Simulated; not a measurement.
Single-point calculation, with input and output: W18HSe36 (part 1 of 2)

System: W18HSe36 (defect cell, 55 atoms in the cell).
Method: DFT PBE, scalar-relativistic, plane waves, PAW, spin-polarised.

The structure derives from a Materials Project entry.

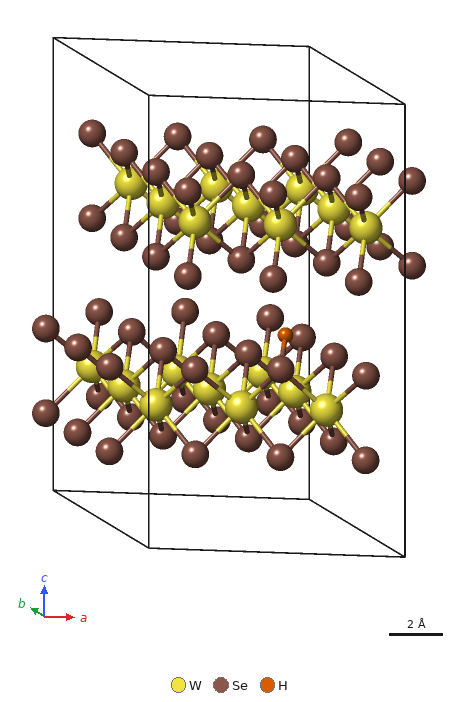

Fig. 1: The input geometry (ball-and-stick view of the cell of the calculation, with the vacuum cut short, seen slightly off an axis; bonded neighbours outside the cell are drawn too). An atom can appear more than once, as a periodic image.

## Summary

| quantity | value |
| --- | --- |
| outcome | converged |
| electrons treated | 829 |
| free energy | −383857.8575 eV |
| Fermi energy | 5.130 eV |
| gap on the k-point mesh | 0.29 eV |
| net moment of the cell | 1.00 μB |
| integrated absolute moment | 1.19 μB |
| largest force (length of the vector) | 0.038 eV/Å |
| hardware | 8 threads of Intel Xeon @ 2.50GHz (Skylake/Cascade Lake), 32 GiB of memory available, shared host |
| wall time | 9.8 min (CPU time 76 min) |
| peak memory | 12 GiB |

## Notes

Notes on the run: no lower state was ruled out. Spin–orbit coupling is left out, which matters for W.

## The input
```yaml
crystal:
  lattice:
    - [9.95356, 0.0, 0.0]
    - [-4.97678, 8.620036, 0.0]
    - [0.0, 0.0, 24.068519]
  atoms:
    - { symbol: W, position: [0.2213929666, 0.1096320876, 0.1575289168] }
    - { symbol: W, position: [0.2214599616, 0.4430139769, 0.1575010716] }
    - { symbol: W, position: [0.2214390535, 0.776368346, 0.1574958298] }
    - { symbol: W, position: [0.5548076485, 0.1097106705, 0.157506622] }
    - { symbol: W, position: [0.5548372926, 0.4430886053, 0.1574864166] }
    - { symbol: W, position: [0.5548396364, 0.7763689001, 0.1574945998] }
    - { symbol: W, position: [0.8881495472, 0.1096371115, 0.1575250019] }
    - { symbol: W, position: [0.8881575787, 0.4430893349, 0.1574801159] }
    - { symbol: W, position: [0.8881418973, 0.7763692839, 0.157500221] }
    - { symbol: W, position: [0.1095661633, 0.2190700153, 0.8442329124] }
    - { symbol: W, position: [0.1095300228, 0.5523131044, 0.8433854215] }
    - { symbol: W, position: [0.1107203738, 0.8857533271, 0.8439230803] }
    - { symbol: W, position: [0.4438469568, 0.2192685293, 0.8453319953] }
    - { symbol: W, position: [0.4428655943, 0.5523429588, 0.8433768682] }
    - { symbol: W, position: [0.4406998698, 0.8813172136, 0.8414131306] }
    - { symbol: W, position: [0.7755246635, 0.2192416146, 0.8453279101] }
    - { symbol: W, position: [0.7761651496, 0.5522549207, 0.8441135487] }
    - { symbol: W, position: [0.7751075963, 0.8857446769, 0.8439206297] }
    - { symbol: Se, position: [0.1103529016, 0.2208105912, 0.2272795092] }
    - { symbol: Se, position: [0.1103549541, 0.5541540844, 0.2272521975] }
    - { symbol: Se, position: [0.110315902, 0.8874204782, 0.2272754491] }
    - { symbol: Se, position: [0.443697956, 0.2208467632, 0.2272531216] }
    - { symbol: Se, position: [0.4437019857, 0.5541596164, 0.2272529801] }
    - { symbol: Se, position: [0.4436832014, 0.8874548296, 0.2272497378] }
    - { symbol: Se, position: [0.7770656242, 0.2208538395, 0.2272472558] }
    - { symbol: Se, position: [0.7770411771, 0.5541590682, 0.2272483083] }
    - { symbol: Se, position: [0.7770213438, 0.8874316469, 0.2272726971] }
    - { symbol: Se, position: [0.2194622058, 0.1070735512, 0.9141829037] }
    - { symbol: Se, position: [0.2211035439, 0.4421021087, 0.9134547526] }
    - { symbol: Se, position: [0.2228051233, 0.77518969, 0.9129996543] }
    - { symbol: Se, position: [0.559233776, 0.1182912118, 0.9187665756], spin: 0.5 }
    - { symbol: Se, position: [0.5542928076, 0.4435430003, 0.9139668283] }
    - { symbol: Se, position: [0.5524703286, 0.7751828699, 0.9130018178] }
    - { symbol: Se, position: [0.8876785313, 0.1070585083, 0.9141883564] }
    - { symbol: Se, position: [0.8892647799, 0.4434662209, 0.9139683332] }
    - { symbol: Se, position: [0.8875907206, 0.7751099369, 0.9135655624] }
    - { symbol: Se, position: [0.1103531895, 0.2207788943, 0.0877476315] }
    - { symbol: Se, position: [0.1104191275, 0.5541775459, 0.0877266113] }
    - { symbol: Se, position: [0.1103361429, 0.8874705047, 0.0877286972] }
    - { symbol: Se, position: [0.4436605888, 0.2208260637, 0.0877688869], spin: 0.5 }
    - { symbol: Se, position: [0.4436671031, 0.5541655497, 0.0877284025] }
    - { symbol: Se, position: [0.4436725335, 0.8874319496, 0.0877464823] }
    - { symbol: Se, position: [0.7770448273, 0.2208224134, 0.0877570361], spin: 0.5 }
    - { symbol: Se, position: [0.7770315859, 0.5541732609, 0.0877131308] }
    - { symbol: Se, position: [0.7770434965, 0.8874659546, 0.0877289346] }
    - { symbol: Se, position: [0.2219296664, 0.108592469, 0.7747827505] }
    - { symbol: Se, position: [0.2200618838, 0.4400716806, 0.7738566626] }
    - { symbol: Se, position: [0.2183436108, 0.7727749917, 0.7728171594] }
    - { symbol: Se, position: [0.554270391, 0.1084252056, 0.7751488394] }
    - { symbol: Se, position: [0.5537413431, 0.4391932257, 0.7744227741] }
    - { symbol: Se, position: [0.5545243566, 0.7728052714, 0.7728123858] }
    - { symbol: Se, position: [0.8867441263, 0.1085718191, 0.7747782374] }
    - { symbol: Se, position: [0.8855324533, 0.4391772587, 0.7744275833] }
    - { symbol: Se, position: [0.8874634521, 0.7748384881, 0.7744010877] }
    - { symbol: H, position: [0.6306974995, 0.2606720777, -0.0373791831], spin: 0.5 }
magnetization:
  spin_polarized: true
basis:
  ecutwfc: 420
  fft_grid_basis: typed
kpoints:
  mp_grid: { grid: [3, 3, 1] }
hamiltonian:
  xc: pbe
  pseudopotentials: { kind: paw }
scf:
  occupations: { method: gaussian, width: 0.05 }
output:
  forces: true
  stress: false
  eigenvalues: true
  bader: true
  write_density: true
  volumetric_format: npy
  populations: true
```

Launched with:
```bash
dft run input.yaml --threads 8 --pin off --max-ram 16384MiB --backend cpu --events-out ev --progress --plain --runs-dir out
```

## The program's output
```
Engine: dft, x86_64-unknown-linux-gnu
Pseudopotentials: kind: paw
Pseudopotential: W, paw, valence charge 14, recommended cutoff 420 eV (normal), W.paw
Pseudopotential: Se, paw, valence charge 16, recommended cutoff 420 eV (normal), Se.paw
Pseudopotential: H, paw, valence charge 1, recommended cutoff 420 eV (normal), H.paw
Functional definition: PBE
  parameter kappa = 0.804
  parameter beta = 0.06672455060314922
  exchange = pbe_x(kappa = kappa, mu = beta*pi^2/3)
  correlation = pbe_c(beta = beta)
Crystal: 55 atoms, lattice volume = 2065.080 Å³
Basis set: ecut = 420 eV, 40437 PW (Γ), exchange–correlation on 144×144×324 points (8 copies of the dense FFT grid, shifted against one another)
Bands: 499, of which v1, the nominal top of the filled ones, is band 415 counted from 1 (414 counted from 0)
Symmetry: 1 space group operations
Space group: P1 (ITA 1), of the structure as read, at distance tolerance 1.3e-4 Å
Magnetic group: BNS 1.1 (UNI 1), of the structure as read, at distance tolerance 1.3e-4 Å
k-points: 5 of 9 (time reversal used)
Non-local potential: W, projectors of the file, l = 0: 3, l = 1: 2, l = 2: 2, l = 3: 1
Non-local potential: Se, projectors of the file, l = 0: 2, l = 1: 2, l = 2: 3, l = 3: 1
Non-local potential: H, projectors of the file, l = 0: 2, l = 1: 1
PAW form: soft (Blöchl's): semilocal exchange-correlation on the pseudo side does not see the compensation charge
PAW one-centre angular grid: W, 590 points (default); XC on 64 Gauss nodes
PAW one-centre angular grid: Se, 590 points (default); XC on 64 Gauss nodes
PAW one-centre angular grid: H, 110 points (default); XC on 64 Gauss nodes
Starting moments: Σ|m| = 2 μB on 4 of 55 sites
Initial wavefunctions: pseudopotential atomic-orbital guess
Functional: x = pbe(κ = 0.804, μ = 0.2195149727645171), c = pbe(β = 0.06672455060314922)
iter 1 solved again at ethr=2.25e-3 eV; its pass at ethr=3.10e-3 eV (dr2=1.86e1 eV) is discarded
SCF iter   1: F=—  HF=-383861.420800 eV  |F-HF|=—  |Δ(HF+E_count)|=         —  Δρ=1.27e-2 (↑1.26e-2 ↓1.27e-2)  dr2=1.88e1  dr2_m=1.47e-1  M=0.996 μB ∫|m|=1.136 μB  β_m=0.30  ethr=2.25e-3  ⟨swp⟩=1.9  Hψ=25017  notcnv=0
Mixer restart at iter 1: flushing history
preconditioner: auto → Resta (q_TF=auto, 2.343 Å⁻¹)  ε∞=3.8  [insulator: Δε(μ)=0.162 eV  Ē_g=8.736 eV  σ=0.050 eV  W_gap=0.98  n_scr=472 (ndim 8)  ℏωp=14.7 eV  f_vac=0.450  D(μ)=0.30/eV (n_scr^D=0)  ε∞_Penn≈3.8  vacuum switching on, ρ_ref=5.5e-3 e/Å³]
spin=Collinear: Resta preconditioning applied to the charge; magnetization (m = ρ↑ − ρ↓) channel mixes plain (no charge-response kernel on spin).
SCF iter   2: F=—  HF=-383859.048848 eV  |F-HF|=—  |Δ(HF+E_count)|=    2.37e0  Δρ=9.21e-3 (↑8.95e-3 ↓9.21e-3)  dr2=8.89e0  dr2_m=8.29e-2  M=0.998 μB ∫|m|=1.118 μB  β_m=0.62  ethr=2.25e-3  ⟨swp⟩=3.9  Hψ=6429  notcnv=0  defer=4
SCF iter   3: F=—  HF=-383857.958491 eV  |F-HF|=—  |Δ(HF+E_count)|=    1.09e0  Δρ=2.22e-3 (↑2.19e-3 ↓2.22e-3)  dr2=1.37e0  dr2_m=3.81e-3  M=1.000 μB ∫|m|=1.131 μB  β_m=0.58  ethr=1.07e-3  ⟨swp⟩=2.6  Hψ=8799  notcnv=0  defer=610
SCF iter   4: F=—  HF=-383857.854857 eV  |F-HF|=—  |Δ(HF+E_count)|=   1.04e-1  Δρ=1.16e-3 (↑1.09e-3 ↓1.16e-3)  dr2=3.04e-1  dr2_m=1.27e-3  M=1.000 μB ∫|m|=1.142 μB  β_m=0.65  ethr=1.65e-4  ⟨swp⟩=2.3  Hψ=6649  notcnv=0  defer=779
SCF iter   5: F=—  HF=-383857.860937 eV  |F-HF|=—  |Δ(HF+E_count)|=   6.08e-3  Δρ=5.93e-4 (↑5.93e-4 ↓5.44e-4)  dr2=8.95e-2  dr2_m=3.17e-4  M=1.000 μB ∫|m|=1.162 μB  β_m=0.59  ethr=3.67e-5  ⟨swp⟩=2.0  Hψ=6378  notcnv=0  defer=779
SCF iter   6: F=—  HF=-383857.853138 eV  |F-HF|=—  |Δ(HF+E_count)|=         —  Δρ=2.39e-4 (↑2.21e-4 ↓2.39e-4)  dr2=1.10e-2  dr2_m=9.73e-5  M=1.000 μB ∫|m|=1.175 μB  β_m=0.59  ethr=1.08e-5  ⟨swp⟩=2.0  Hψ=6062  notcnv=0  defer=779
SCF iter   7: F=—  HF=-383857.856050 eV  |F-HF|=—  |Δ(HF+E_count)|=   2.91e-3  Δρ=1.27e-4 (↑1.17e-4 ↓1.27e-4)  dr2=1.95e-3  dr2_m=2.11e-5  M=1.000 μB ∫|m|=1.180 μB  β_m=0.64  ethr=1.33e-6  ⟨swp⟩=2.1  Hψ=6578  notcnv=0  defer=779
SCF iter   8: F=—  HF=-383857.857219 eV  |F-HF|=—  |Δ(HF+E_count)|=   1.17e-3  Δρ=6.82e-5 (↑6.28e-5 ↓6.82e-5)  dr2=1.25e-3  dr2_m=5.11e-6  M=1.000 μB ∫|m|=1.182 μB  β_m=0.69  ethr=2.35e-7  ⟨swp⟩=2.4  Hψ=6331  notcnv=0  defer=779
SCF iter   9: F=—  HF=-383857.857459 eV  |F-HF|=—  |Δ(HF+E_count)|=   2.41e-4  Δρ=1.75e-5 (↑1.73e-5 ↓1.75e-5)  dr2=6.76e-5  dr2_m=8.96e-8  M=1.000 μB ∫|m|=1.185 μB  β_m=0.79  ethr=1.50e-7  ⟨swp⟩=2.0  Hψ=6255  notcnv=0  defer=779
SCF iter  10: F=—  HF=-383857.857469 eV  |F-HF|=—  |Δ(HF+E_count)|=   1.03e-5  Δρ=1.02e-5 (↑1.00e-5 ↓1.02e-5)  dr2=4.43e-5  dr2_m=9.97e-9  M=1.000 μB ∫|m|=1.185 μB  β_m=0.67  ethr=8.15e-9  ⟨swp⟩=3.0  Hψ=9421  notcnv=0  defer=779
SCF iter  11: F=—  HF=-383857.857470 eV  |F-HF|=—  |Δ(HF+E_count)|=   7.55e-7  Δρ=5.18e-6 (↑5.18e-6 ↓5.17e-6)  dr2=4.51e-6  dr2_m=6.51e-9  M=1.000 μB ∫|m|=1.185 μB  β_m=0.78  ethr=5.34e-9  ⟨swp⟩=2.0  Hψ=8955  notcnv=0  defer=779
SCF iter  12: F=—  HF=-383857.857474 eV  |F-HF|=—  |Δ(HF+E_count)|=   4.10e-6  Δρ=1.83e-6 (↑1.83e-6 ↓1.68e-6)  dr2=7.33e-7  dr2_m=1.56e-9  M=1.000 μB ∫|m|=1.185 μB  β_m=0.72  ethr=5.44e-10  ⟨swp⟩=2.0  Hψ=8955  notcnv=0  defer=779
SCF iter  13: F=—  HF=-383857.857474 eV  |F-HF|=—  |Δ(HF+E_count)|=   7.28e-8  Δρ=7.48e-7 (↑7.20e-7 ↓7.48e-7)  dr2=6.05e-8  dr2_m=6.23e-10  M=1.000 μB ∫|m|=1.185 μB  β_m=0.83  ethr=8.84e-11  ⟨swp⟩=2.5  Hψ=8960  notcnv=0  defer=779
SCF iter  14: F=-383857.857474 eV  HF=-383857.857474 eV  |F-HF|=4.50e-8  |Δ(HF+E_count)|=   9.54e-8  Δρ=4.70e-7 (↑4.51e-7 ↓4.70e-7)  dr2=5.44e-8  dr2_m=4.00e-11  M=1.000 μB ∫|m|=1.185 μB  ethr=7.29e-12  ⟨swp⟩=11.4  Hψ=27194  notcnv=0
SCF 1 converged in 14 iterations: F = -383857.857474 eV  dr2 = 5.44e-8
  greatest PAW one-centre occupation: 1.000 electrons in one spin orbital (limit 2), on the Se atom at site 30 (counted from 0), in its partial waves of l = 2
```

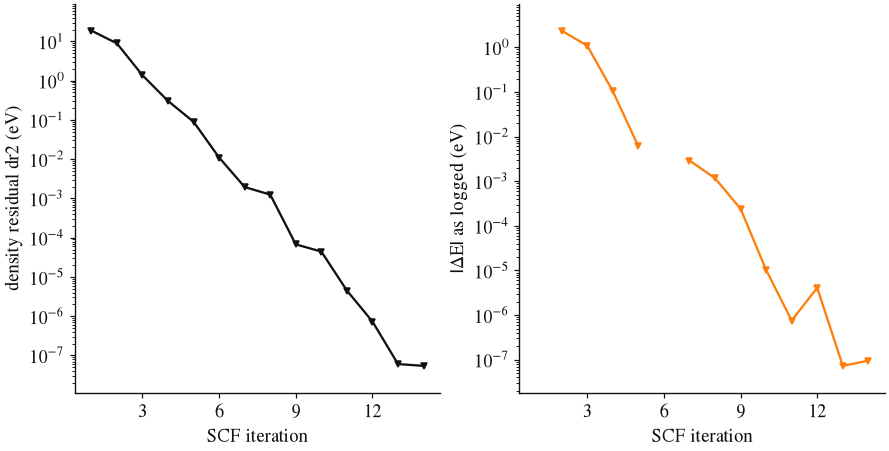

Fig. 2: Convergence of the self-consistent field: density residual dr2 and size of the energy change against the SCF iteration. The residual falls at every step.

```
SCF converged after 14 iterations
Magnetization: 1.0000 μB (415.0000 up, 414.0000 down)
Absolute magnetization: 1.1896 μB (∫|ρ↑−ρ↓|, with the PAW one-centre terms)
Spin contamination: 0.0074 ħ² per cell (⟨S²⟩ above its minimum at these occupations)
Per-site moments (μB) at R_I (Å): [(0.001921978145307282, 1.0506248449991318), (0.00042216257594902796, 1.0507328124619373), (0.00035775699985484354, 1.050696296791324), (0.0003556092162875214, 1.0507032441835227), (0.0001855911889847055, 1.0505713252518087), (0.00035546558152261263, 1.050684810877519), (0.0019364826623748407, 1.0506160213749633), (0.00018632251609997983, 1.0506193331567384), (0.001587794910765069, 1.050631287086285), (0.0035544200801467312, 1.0494017758891208), (0.03205237807567623, 1.0502984855439248), (0.0022259992646590267, 1.0474308359345816), (0.0008715770465024004, 1.0489718668504409), (0.03183781837288661, 1.0503495228771134), (0.3172070122976111, 1.0416062209695296), (0.0009832034800543576, 1.0488714409610496), (0.003963622135738159, 1.050424709718723), (0.002156067872900316, 1.047430903614335), (4.789009979417509e-7, 1.050654984012125), (5.2793464184009034e-5, 1.050696296791324), (2.832198105208468e-6, 1.0506248449991318), (0.00010761249423316526, 1.050716010542538), (5.237544752862217e-5, 1.0506961614879968), (9.428976213730963e-5, 1.05072077144689), (0.00010890984209068621, 1.0507041770417536), (6.78595724735109e-5, 1.050631287086285), (2.7347447110131357e-6, 1.0506160213749633), (0.01061696427830714, 1.0506415018836217), (0.00010593835961379392, 1.0494017758891208), (0.0018411750576756666, 1.0474308359345816), (0.015036220744673848, 0.6677451527212435), (0.002990854851065247, 1.0489718668504409), (0.0018416969757265736, 1.047430903614335), (0.010619542938588885, 1.050574120026134), (0.003026552365405066, 1.0488714409610496), (0.0008184710529311344, 1.050424709718723), (7.406429072265227e-5, 1.0507328124619373), (0.00026338964518795324, 1.050717710683854), (9.001184264128324e-5, 1.0507419565566456), (0.0008169139131826077, 1.0505713252518087), (0.000262578655648559, 1.0507314873508908), (0.0005188653748623143, 1.050684810877519), (0.000828407047092341, 1.0506193331567384), (0.00039033646083545473, 1.0507536180839758), (9.083281114862163e-5, 1.0507293181797952), (0.007933090186513543, 1.0483536691406607), (0.0011276270883905746, 1.0507117744536074), (0.004344752291360056, 1.043577076533768), (0.00032402473118019816, 1.0416062209695296), (0.0003949277399394066, 1.0503495228771134), (0.00437426997660456, 1.0435554581225077), (0.007961088968224625, 1.0483348729311632), (0.0003862427118622613, 1.0502984855439248), (0.0001482164146805996, 1.0513971604028796), (0.12715900738028013, 0.6677451527212435)]
Free energy (F): -383857.857474 eV
Harris-Foulkes:  -383857.857474 eV  (|F-HF|=4.50e-8)
Internal energy: -383857.857473 eV  (E = F + TS)
E sigma→0 (E₀):  -383857.857474 eV
Entropy (-TS):   -0.000001 eV (-0.000 meV/atom)
Fermi energy:    5.129726 eV
--- Per-component energies (eV) ---
  E_band       = -22020.091533
  E_kinetic    = 12391.399541
  E_local      = -634123.807670  (includes V_loc(G=0)·N_el)
  E_nonlocal   = -21414.852232
  E_hartree    = 311683.052765
  E_xc         = -8570.085025
  E_vxc        = -7851.247934  (∫ρ·V_xc dr)
  E_paw        = -222942.126819  (= ΣΔE_a)
  E_vpaw       = 5612.412696  (= ΣTr[D̂ρ^β])
  E_aug_tail   = -0.023384  (compensation charges beyond the density's cutoff)
  E_ewald      = 179118.585349
  E_smearing   = -0.000001  (= −TS)
  E_closure    = -0.000000  (closes the sum)
  Σ components = -383857.857474   (vs F -383857.857474, Δ=0.00e0)
--- Forces (eV/Å), atoms counted from 1 ---
  atom   1  W      0.00115493     0.00189196     0.00138443
  atom   2  W      0.00002989     0.00052994     0.00236152
  atom   3  W      0.00051930     0.00024037     0.00222064
  atom   4  W      0.00009325    -0.00032833     0.00180821
  atom   5  W      0.00039796    -0.00155077     0.00198175
  atom   6  W     -0.00044528    -0.00008719     0.00274328
  atom   7  W     -0.00208686     0.00232517    -0.00031942
  atom   8  W     -0.00026070    -0.00196938     0.00168630
  atom   9  W     -0.00028611    -0.00102223     0.00187885
  atom  10  W      0.00105429     0.00204950    -0.00174431
  atom  11  W      0.00433520     0.00588560    -0.00531704
  atom  12  W      0.00312348    -0.00290256    -0.00184248
  atom  13  W     -0.00749642     0.00245086    -0.00588646
  atom  14  W     -0.00271030     0.00296052    -0.00499431
  atom  15  W      0.00038091    -0.01318250    -0.00891803
  atom  16  W      0.00630580     0.00289276    -0.00844803
  atom  17  W      0.00081922     0.00266945    -0.00002706
  atom  18  W     -0.00257343    -0.00152713    -0.00071418
  atom  19  Se     0.00038351    -0.00050295     0.00325389
  atom  20  Se    -0.00013691    -0.00070932     0.00319500
  atom  21  Se     0.00075872     0.00124504     0.00341390
  atom  22  Se     0.00105164    -0.00006632     0.00467582
  atom  23  Se     0.00042696    -0.00080884     0.00357644
  atom  24  Se     0.00003897     0.00168123     0.00405438
  atom  25  Se    -0.00152543    -0.00031547     0.00491935
  atom  26  Se    -0.00040367    -0.00218669     0.00550374
  atom  27  Se    -0.00081565     0.00075241     0.00342517
  atom  28  Se     0.00117059    -0.00085103     0.00545595
  atom  29  Se    -0.00108859     0.00055592     0.00409447
  atom  30  Se    -0.00035035    -0.00210888     0.00400902
  atom  31  Se    -0.00262192     0.01740578     0.03349041
  atom  32  Se    -0.00054649    -0.00680903     0.00120607
  atom  33  Se    -0.00102284    -0.00118568     0.00284521
  atom  34  Se     0.00099298    -0.00144441     0.00478613
  atom  35  Se     0.00231994    -0.00180185     0.00128899
  atom  36  Se     0.00078221     0.00276040     0.00176231
  atom  37  Se    -0.00084150    -0.00025992    -0.00352921
  atom  38  Se    -0.00222188    -0.00178359    -0.00457907
  atom  39  Se     0.00078963     0.00069632    -0.00402273
  atom  40  Se     0.00111156    -0.00019103    -0.00737203
  atom  41  Se     0.00182881    -0.00094422    -0.00452301
  atom  42  Se    -0.00029439     0.00311438    -0.00659750
  atom  43  Se     0.00108587    -0.00000972    -0.00490086
  atom  44  Se     0.00041092    -0.00205206    -0.00713439
  atom  45  Se    -0.00067740     0.00104533    -0.00442089
  atom  46  Se    -0.00422758    -0.00244542    -0.00391030
  atom  47  Se     0.00064687     0.00259664    -0.00152930
  atom  48  Se     0.00123375     0.00050835     0.00060900
  atom  49  Se    -0.00131621    -0.00213184    -0.00978329
  atom  50  Se    -0.00372542     0.00258991     0.00105722
  atom  51  Se    -0.00146755    -0.00078442    -0.00022258
  atom  52  Se     0.00516685    -0.00246355    -0.00485305
  atom  53  Se     0.00282699     0.00315951    -0.00000067
  atom  54  Se     0.00011248     0.00373819    -0.00336125
  atom  55  H     -0.00221054    -0.01131412    -0.00370259
  max |Σ_I F_I| component: 3.34e-5 eV/Å
--- Band table (eV; the first three rows and the last of 10) ---
```
